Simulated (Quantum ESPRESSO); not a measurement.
Geometry relaxation, with input and output: Co (part 1 of 2)

- system: Co (2 atoms in the cell)
- method: Kohn-Sham DFT of a periodic cell, PBEsol, GBRV 1.5 PBEsol, spin-polarised (Quantum ESPRESSO 7.5)

The structure derives from a Materials Project entry.

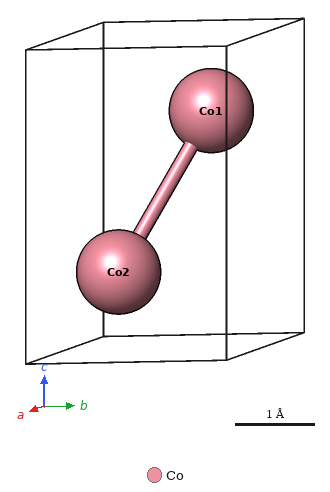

Figure 1. The input geometry (ball-and-stick view of the cell of the calculation, seen slightly off an axis; atoms are numbered from 1 in the order of the input). An atom can appear more than once, as a periodic image. Near neighbours in the periodic cell (some may lie outside the picture): Co has 12 Co at 2.46 to 2.59 Å.

### Input file
```
&CONTROL
  calculation = 'relax'
  prefix = 'pwscf'
  outdir = './tmp'
  pseudo_dir = './pseudo'
  tprnfor = .true.
  tstress = .true.
  disk_io = 'low'
  nstep = 40
  forc_conv_thr = 0.0004
  etot_conv_thr = 1d-05
/
&SYSTEM
  ibrav = 0
  nat = 2
  ntyp = 1
  ecutwfc = 56
  ecutrho = 448
  nbnd = 28
  occupations = 'smearing'
  smearing = 'fd'
  degauss = 0.00367493
  nspin = 2
  starting_magnetization(1) = 0.1176
/
&ELECTRONS
  conv_thr = 4d-10
  electron_maxstep = 120
  mixing_beta = 0.3
/
&IONS
  ion_dynamics = 'bfgs'
/
ATOMIC_SPECIES
Co    58.9332 co_pbesol_v1.2.uspp.F.UPF
CELL_PARAMETERS angstrom
   2.5868594688    0.0000000000    0.0000000000
  -1.2934297344    2.2402860160    0.0000000000
   0.0000000000    0.0000000000    4.0632895034
ATOMIC_POSITIONS crystal
Co     0.3333333333    0.6666666667    0.7401390000
Co     0.6666666667    0.3333333333    0.2598610000
K_POINTS automatic
5 5 3 0 0 0
```

Hardware: 2 threads of Arm Neoverse V2, 24 GiB of memory available, shared host.

Launched with:
```bash
OMP_NUM_THREADS=1 mpirun -n 2 pw.x -nk 2 -in pw.in > pw.out
```

### What the program printed
```
This program is part of the open-source Quantum ESPRESSO suite
     for quantum simulation of materials; please cite
         "P. Giannozzi et al., J. Phys.:Condens. Matter 21 395502 (2009);
         "P. Giannozzi et al., J. Phys.:Condens. Matter 29 465901 (2017);
         "P. Giannozzi et al., J. Chem. Phys. 152 154105 (2020);
          URL
     in publications or presentations arising from this work. More details at

     Message from routine setup:
     using ibrav=0 with symmetry is DISCOURAGED, use correct ibrav instead

     K-points division:     npool     =       2
     Subspace diagonalization in iterative solution of the eigenvalue problem:
     a serial algorithm will be used

     G-vector sticks info
     --------------------
     sticks:   dense  smooth     PW     G-vecs:    dense   smooth      PW
     Sum         745     367    121                25515     9007    1533

     Using Slab Decomposition

     bravais-lattice index     =            0
     lattice parameter (alat)  =       4.8885  a.u.
     unit-cell volume          =     158.9098 (a.u.)^3
     number of atoms/cell      =            2
     number of atomic types    =            1
     number of electrons       =        34.00
     number of Kohn-Sham states=           28
     kinetic-energy cutoff     =      56.0000  Ry
     charge density cutoff     =     448.0000  Ry
     scf convergence threshold =      4.0E-10
     mixing beta               =       0.3000
     number of iterations used =            8  plain     mixing
     energy convergence thresh.=      1.0E-05
     force convergence thresh. =      4.0E-04
     Exchange-correlation= SLA  PW   PSX  PSC
                           (   1   4  10   8   0   0   0)
     nstep                     =           40

     celldm(1)=   4.888456  celldm(2)=   0.000000  celldm(3)=   0.000000
     celldm(4)=   0.000000  celldm(5)=   0.000000  celldm(6)=   0.000000

     crystal axes: (cart. coord. in units of alat)
               a(1) = (   1.000000   0.000000   0.000000 )
               a(2) = (  -0.500000   0.866025   0.000000 )
               a(3) = (   0.000000   0.000000   1.570742 )

     reciprocal axes: (cart. coord. in units 2 pi/alat)
               b(1) = (  1.000000  0.577350 -0.000000 )
               b(2) = (  0.000000  1.154701  0.000000 )
               b(3) = (  0.000000 -0.000000  0.636642 )

     PseudoPot. # 1 for Co read from file:
     co_pbesol_v1.2.uspp.F.UPF
     Pseudo is Ultrasoft + core correction, Zval = 17.0
     Generated by new atomic code, or converted to UPF format
     Using radial grid of  863 points,  6 beta functions with:
                l(1) =   0
                l(2) =   0
                l(3) =   1
                l(4) =   1
                l(5) =   2
                l(6) =   2
     Q(r) pseudized with  8 coefficients,  rinner =    1.200   1.200   1.200
                                                       1.200   1.200

     atomic species   valence    mass     pseudopotential
     Co               17.00    58.93320     Co( 1.00)

     Starting magnetic structure
     atomic species   magnetization
     Co              0.118

     12 Sym. Ops., with inversion, found

   Cartesian axes

     site n.     atom                  positions (alat units)
         1        Co     tau(   1) = (  -0.0000000   0.5773503   1.1625676  )
         2        Co     tau(   2) = (   0.5000000   0.2886751   0.4081747  )

     number of k points=    12  Fermi-Dirac smearing, width (Ry)=  0.0037
                       cart. coord. in units 2pi/alat
        k(    1) = (   0.0000000   0.0000000   0.0000000), wk =   0.0133333
        k(    2) = (   0.0000000   0.0000000   0.2122139), wk =   0.0266667
        k(    3) = (   0.0000000   0.2309401   0.0000000), wk =   0.0800000
        k(    4) = (   0.0000000   0.2309401   0.2122139), wk =   0.0800000
        k(    5) = (   0.0000000   0.4618802   0.0000000), wk =   0.0800000
        k(    6) = (   0.0000000   0.4618802   0.2122139), wk =   0.0800000
        k(    7) = (   0.2000000   0.3464102   0.0000000), wk =   0.0800000
        k(    8) = (   0.2000000   0.3464102   0.2122139), wk =   0.1600000
        k(    9) = (   0.2000000   0.5773503   0.0000000), wk =   0.0800000
        k(   10) = (   0.2000000   0.5773503   0.2122139), wk =   0.1600000
        k(   11) = (   0.0000000   0.2309401  -0.2122139), wk =   0.0800000
        k(   12) = (   0.0000000   0.4618802  -0.2122139), wk =   0.0800000

     Dense  grid:    25515 G-vectors     FFT dimensions: (  36,  36,  54)

     Smooth grid:     9007 G-vectors     FFT dimensions: (  24,  24,  40)

     Check: negative core charge=   -0.000034
     Generating pointlists ...
     new r_m :   0.3919 (alat units)  1.9156 (a.u.) for type    1

     Initial potential from superposition of free atoms

     starting charge      32.0000, renormalised to      34.0000
     Starting wfcs are   26 randomized atomic wfcs +    2 random wfcs

     Self-consistent Calculation

     iteration #  1     ecut=    56.00 Ry     beta= 0.30
     Davidson diagonalization with overlap
     ethr =  1.00E-02,  avg # of iterations =  4.6

     total energy              =    -592.86569991 Ry
     estimated scf accuracy    <      16.10725523 Ry

     total magnetization       =     2.19 Bohr mag/cell
     absolute magnetization    =     2.24 Bohr mag/cell

     iteration #  2     ecut=    56.00 Ry     beta= 0.30
     Davidson diagonalization with overlap
     ethr =  1.00E-02,  avg # of iterations =  2.2

     total energy              =    -596.33384369 Ry
     estimated scf accuracy    <       1.09310256 Ry

     total magnetization       =     3.06 Bohr mag/cell
     absolute magnetization    =     3.23 Bohr mag/cell

     iteration #  3     ecut=    56.00 Ry     beta= 0.30
     Davidson diagonalization with overlap
     ethr =  3.22E-03,  avg # of iterations =  1.4

     total energy              =    -596.52819263 Ry
     estimated scf accuracy    <       0.01619122 Ry

     total magnetization       =     3.59 Bohr mag/cell
     absolute magnetization    =     3.70 Bohr mag/cell

     iteration #  4     ecut=    56.00 Ry     beta= 0.30
     Davidson diagonalization with overlap
     ethr =  4.76E-05,  avg # of iterations =  2.4

     total energy              =    -596.53046741 Ry
     estimated scf accuracy    <       0.00702689 Ry

     total magnetization       =     3.60 Bohr mag/cell
     absolute magnetization    =     3.71 Bohr mag/cell

     iteration #  5     ecut=    56.00 Ry     beta= 0.30
     Davidson diagonalization with overlap
     ethr =  2.07E-05,  avg # of iterations =  1.1

     total energy              =    -596.53121992 Ry
     estimated scf accuracy    <       0.00145652 Ry

     total magnetization       =     3.63 Bohr mag/cell
     absolute magnetization    =     3.82 Bohr mag/cell

     iteration #  6     ecut=    56.00 Ry     beta= 0.30
     Davidson diagonalization with overlap
     ethr =  4.28E-06,  avg # of iterations =  1.6

     total energy              =    -596.53148312 Ry
     estimated scf accuracy    <       0.00039515 Ry

     total magnetization       =     3.64 Bohr mag/cell
     absolute magnetization    =     3.85 Bohr mag/cell

     iteration #  7     ecut=    56.00 Ry     beta= 0.30
     Davidson diagonalization with overlap
     ethr =  1.16E-06,  avg # of iterations =  1.0

     total energy              =    -596.53152434 Ry
     estimated scf accuracy    <       0.00021300 Ry

     total magnetization       =     3.65 Bohr mag/cell
     absolute magnetization    =     3.88 Bohr mag/cell

     iteration #  8     ecut=    56.00 Ry     beta= 0.30
     Davidson diagonalization with overlap
     ethr =  6.26E-07,  avg # of iterations =  1.5

     total energy              =    -596.53157993 Ry
     estimated scf accuracy    <       0.00000786 Ry

     total magnetization       =     3.67 Bohr mag/cell
     absolute magnetization    =     3.91 Bohr mag/cell

     iteration #  9     ecut=    56.00 Ry     beta= 0.30
     Davidson diagonalization with overlap
     ethr =  2.31E-08,  avg # of iterations =  1.5

     total energy              =    -596.53158118 Ry
     estimated scf accuracy    <       0.00001105 Ry

     total magnetization       =     3.67 Bohr mag/cell
     absolute magnetization    =     3.92 Bohr mag/cell

     iteration # 10     ecut=    56.00 Ry     beta= 0.30
     Davidson diagonalization with overlap
     ethr =  2.31E-08,  avg # of iterations =  1.5

     total energy              =    -596.53158330 Ry
     estimated scf accuracy    <       0.00000029 Ry

     total magnetization       =     3.68 Bohr mag/cell
     absolute magnetization    =     3.93 Bohr mag/cell

[... 41 further cycles ...]
     iteration # 11     ecut=    56.00 Ry     beta= 0.30
     Davidson diagonalization with overlap
     ethr =  1.86E-13,  avg # of iterations =  1.5

     Magnetic moment per site  (integrated on atomic sphere of radius R)
     atom   1 (R=0.392)  charge= 15.4422  magn=  1.9037
     atom   2 (R=0.392)  charge= 15.4422  magn=  1.9037

     End of self-consistent calculation

 ------ SPIN UP ------------

          k = 0.0000 0.0000 0.0000 (  1105 PWs)   bands (ev):

   -79.4524 -79.4077 -42.9403 -42.7298 -42.7298 -42.6871 -42.6871 -42.6766
     7.8749  11.6095  13.8840  13.8840  13.9969  14.1863  14.1863  14.3852
    14.3852  15.4644  15.4644  16.5984  22.4182  37.1474  38.7043  38.7043
    40.1082  40.1805  40.1805  41.5211

          k = 0.0000 0.0000 0.2122 (  1128 PWs)   bands (ev):

   -79.4413 -79.4189 -42.8750 -42.7432 -42.7191 -42.7191 -42.6978 -42.6978
     8.9364  11.1444  13.7375  13.7375  13.7656  13.9376  13.9376  14.1544
    14.8876  14.8876  15.3804  15.3804  27.2930  35.2073  37.4508  38.6489
    39.6892  39.6892  40.5293  40.5293

          k = 0.0000 0.2309 0.0000 (  1120 PWs)   bands (ev):

   -79.4414 -79.4042 -42.9111 -42.7832 -42.7480 -42.7427 -42.6957 -42.6921
     9.1137  12.1710  13.3545  13.4883  13.9902  14.0936  14.3894  14.4058
    14.5346  14.6351  15.5841  19.5538  22.7293  29.8022  33.8138  36.0817
    37.2788  40.1132  40.6201  43.3890

          k = 0.0000 0.2309 0.2122 (  1114 PWs)   bands (ev):

   -79.4321 -79.4135 -42.8717 -42.7892 -42.7575 -42.7350 -42.7115 -42.7088
    10.0550  11.9615  13.0254  13.4378  13.6669  14.0564  14.1079  14.3508
    14.8739  15.0804  15.4101  16.5867  28.1185  30.7711  33.4284  35.1109
    36.1739  37.2703  38.6538  39.1538

          k = 0.0000 0.4619 0.0000 (  1142 PWs)   bands (ev):

   -79.4209 -79.4012 -42.8714 -42.8483 -42.8298 -42.7761 -42.7328 -42.7111
    11.5349  12.1273  12.4026  13.5955  13.7153  14.0841  14.2265  15.3360
    15.4760  15.6898  16.0672  21.3366  23.9453  25.1937  30.3577  30.4244
    31.2406  36.6988  38.1240  40.1806

          k = 0.0000 0.4619 0.2122 (  1130 PWs)   bands (ev):

   -79.4159 -79.4061 -42.9045 -42.8743 -42.7751 -42.7599 -42.7282 -42.7274
    11.5479  12.0760  12.7515  13.1155  14.1098  14.3453  15.0022  15.4123
    15.5132  15.5573  15.7101  18.6028  23.5740  25.7954  31.4332  31.9280
    35.4157  35.8636  36.8593  37.5384

          k = 0.2000 0.3464 0.0000 (  1120 PWs)   bands (ev):

   -79.4253 -79.4013 -42.8633 -42.8279 -42.8261 -42.7655 -42.7274 -42.7219
    11.1434  12.6316  12.6713  12.8429  13.6537  14.0977  14.1947  14.8084
    15.2876  15.6060  15.8395  22.7904  23.6174  26.1722  26.5983  34.1503
    34.3800  35.2949  36.0270  42.8539

          k = 0.2000 0.3464 0.2122 (  1127 PWs)   bands (ev):

   -79.4193 -79.4073 -42.8817 -42.8502 -42.7761 -42.7718 -42.7379 -42.7146
    11.6095  12.3664  13.0512  13.0603  13.7317  13.7957  14.1413  14.7935
    15.2813  15.5303  16.1354  18.3518  27.2068  27.4688  29.1643  30.5630
    31.2513  37.9377  40.6171  41.8473

          k = 0.2000 0.5774 0.0000 (  1124 PWs)   bands (ev):

   -79.4119 -79.4028 -42.8712 -42.8290 -42.8137 -42.8065 -42.7604 -42.7495
    12.3286  12.3367  12.3994  13.2552  13.5948  13.8806  14.4245  15.3891
    15.5416  15.6004  18.6321  19.8156  24.6506  26.7792  27.0461  28.9820
    30.1332  33.1812  34.4517  42.9087

          k = 0.2000 0.5774 0.2122 (  1121 PWs)   bands (ev):

   -79.4096 -79.4051 -42.8949 -42.8761 -42.8135 -42.7765 -42.7448 -42.7242
    12.0903  12.5295  12.8211  13.2483  13.4352  14.1508  14.5571  14.9370
    15.4227  15.6197  19.2705  19.8803  23.6449  23.8641  26.2162  29.0794
    34.2666  34.9426  39.7414  42.3542

          k = 0.0000 0.2309-0.2122 (  1114 PWs)   bands (ev):

   -79.4321 -79.4135 -42.8716 -42.7896 -42.7571 -42.7350 -42.7116 -42.7088
    10.0552  11.9594  13.0221  13.4418  13.6685  14.0549  14.1074  14.3540
    14.8734  15.0842  15.4087  16.5828  28.1197  30.7686  33.4293  35.1110
    36.1730  37.2694  38.6548  39.1559

          k = 0.0000 0.4619-0.2122 (  1130 PWs)   bands (ev):

   -79.4159 -79.4061 -42.9044 -42.8746 -42.7749 -42.7599 -42.7283 -42.7274
    11.5505  12.0695  12.7487  13.1219  14.1098  14.3456  15.0028  15.4144
    15.5179  15.5545  15.7082  18.6001  23.5664  25.8083  31.4184  31.9279
    35.4184  35.8639  36.8514  37.5680

 ------ SPIN DOWN ----------

          k = 0.0000 0.0000 0.0000 (  1105 PWs)   bands (ev):

   -76.9202 -76.8711 -40.5500 -40.2810 -40.2810 -40.2562 -40.2341 -40.2341
     8.0186  12.8141  15.8455  15.8455  15.9584  16.2135  16.2135  16.4334
    16.4334  16.6822  17.6576  17.6576  23.6620  37.0406  39.2042  39.2042
    40.1340  40.6889  40.6889  41.3902

          k = 0.0000 0.0000 0.2122 (  1128 PWs)   bands (ev):

   -76.9080 -76.8834 -40.4773 -40.3304 -40.2693 -40.2693 -40.2458 -40.2458
     9.0939  11.6716  15.3936  15.6311  15.6802  15.6802  15.9160  15.9160
    17.0127  17.0127  17.5770  17.5770  28.0612  35.5219  37.4639  38.5576
    40.1271  40.1271  40.9433  40.9433

          k = 0.0000 0.2309 0.0000 (  1120 PWs)   bands (ev):

   -76.9081 -76.8672 -40.5172 -40.3410 -40.3014 -40.2962 -40.2732 -40.2435
     9.2746  13.5134  14.9098  15.1276  15.9203  16.0835  16.2266  16.4415
    16.5719  16.7234  17.8032  20.5385  23.8235  30.3956  34.2659  36.4389
    37.5379  40.5835  40.6565  43.6067

          k = 0.0000 0.2309 0.2122 (  1114 PWs)   bands (ev):

   -76.8979 -76.8774 -40.4699 -40.3667 -40.3160 -40.2870 -40.2759 -40.2580
    10.2585  12.5865  14.6436  15.2329  15.5250  15.9418  16.0333  16.3725
    16.9995  17.1596  17.6119  18.3987  28.8040  31.3340  33.8786  35.5871
    36.5106  37.6138  39.1581  39.4215

          k = 0.0000 0.4619 0.0000 (  1142 PWs)   bands (ev):

   -76.8855 -76.8639 -40.4468 -40.4399 -40.3933 -40.3326 -40.3183 -40.2605
    12.1718  13.6642  13.8748  14.7354  15.6364  15.8719  16.1136  17.5418
    17.6956  17.9281  17.9757  22.3272  24.6990  25.8899  30.6621  31.0301
    31.8945  37.3333  38.0968  40.6363

          k = 0.0000 0.4619 0.2122 (  1130 PWs)   bands (ev):

   -76.8801 -76.8693 -40.4899 -40.4522 -40.3520 -40.3146 -40.3040 -40.2786
    12.5035  13.3021  14.3076  14.7307  15.9701  16.0781  16.6419  17.1104
    17.6278  17.7071  17.7935  19.6658  24.6071  26.5776  31.9505  32.3244
    35.7319  36.3536  37.1925  38.0628

          k = 0.2000 0.3464 0.0000 (  1120 PWs)   bands (ev):

   -76.8904 -76.8639 -40.4637 -40.3913 -40.3889 -40.3211 -40.3062 -40.2787
    11.4534  14.1240  14.1431  14.4312  15.5095  15.9745  16.0505  16.9043
    17.4450  17.8278  17.8826  23.6481  24.4402  26.8698  27.2205  34.4086
    34.8959  35.8463  36.5131  43.2391

          k = 0.2000 0.3464 0.2122 (  1127 PWs)   bands (ev):

   -76.8838 -76.8705 -40.4709 -40.4265 -40.3406 -40.3383 -40.2919 -40.2820
    12.1379  13.5307  14.5143  14.6855  15.4333  15.6140  16.0989  16.8288
    17.4241  17.7302  18.1173  19.6557  27.9035  28.1692  29.7426  31.1930
    31.7434  38.2708  40.8862  42.2119

          k = 0.2000 0.5774 0.0000 (  1124 PWs)   bands (ev):

   -76.8757 -76.8657 -40.4396 -40.4084 -40.3921 -40.3669 -40.3489 -40.3034
    13.4733  13.8679  13.8792  14.3374  15.4233  15.6458  16.3714  17.5770
    17.7583  17.8207  19.9073  21.0512  25.2891  27.4054  27.5783  29.6997
    30.7698  33.5632  34.9487  43.3638

          k = 0.2000 0.5774 0.2122 (  1121 PWs)   bands (ev):

   -76.8732 -76.8682 -40.4777 -40.4559 -40.3803 -40.3387 -40.3140 -40.2922
    13.4276  13.8274  14.4137  14.6861  15.1876  15.6548  16.4840  17.0430
    17.6066  17.8339  20.3206  20.9313  24.5931  24.8173  26.8865  29.7037
    34.6286  35.3929  40.0855  42.6996

          k = 0.0000 0.2309-0.2122 (  1114 PWs)   bands (ev):

   -76.8979 -76.8774 -40.4699 -40.3670 -40.3157 -40.2870 -40.2761 -40.2580
    10.2586  12.5854  14.6402  15.2371  15.5283  15.9391  16.0335  16.3750
    16.9958  17.1632  17.6125  18.3946  28.8050  31.3316  33.8793  35.5873
    36.5088  37.6147  39.1592  39.4228

          k = 0.0000 0.4619-0.2122 (  1130 PWs)   bands (ev):

   -76.8801 -76.8693 -40.4897 -40.4526 -40.3517 -40.3146 -40.3042 -40.2786
    12.5054  13.2954  14.3030  14.7427  15.9717  16.0790  16.6356  17.1090
    17.6284  17.7150  17.7933  19.6598  24.5990  26.5924  31.9328  32.3243
    35.7397  36.3539  37.1814  38.0928

     the Fermi energy is    16.5563 ev

!    total energy              =    -596.53242232 Ry
     estimated scf accuracy    <          1.0E-11 Ry
     smearing contrib. (-TS)   =      -0.00146510 Ry
     internal energy E=F+TS    =    -596.53095723 Ry

     The total energy is F=E-TS. E is the sum of the following terms:
     one-electron contribution =    -326.44922398 Ry
     hartree contribution      =     182.72931893 Ry
     xc contribution           =     -64.58920825 Ry
     ewald contribution        =    -388.22184393 Ry

     total magnetization       =     3.70 Bohr mag/cell
     absolute magnetization    =     3.93 Bohr mag/cell

     convergence has been achieved in  11 iterations

     Forces acting on atoms (cartesian axes, Ry/au):

     atom    1 type  1   force =     0.00000000    0.00000000    0.00049992
     atom    2 type  1   force =     0.00000000    0.00000000   -0.00049992

     Total force =     0.000707     Total SCF correction =     0.000045

     Computing stress (Cartesian axis) and pressure
```

Cost: the PBEsol relaxation behind this (2 atoms in its input) took 39 s of wall time on 2 MPI ranks of Arm Neoverse V2. The machine was shared, so the time is rough.
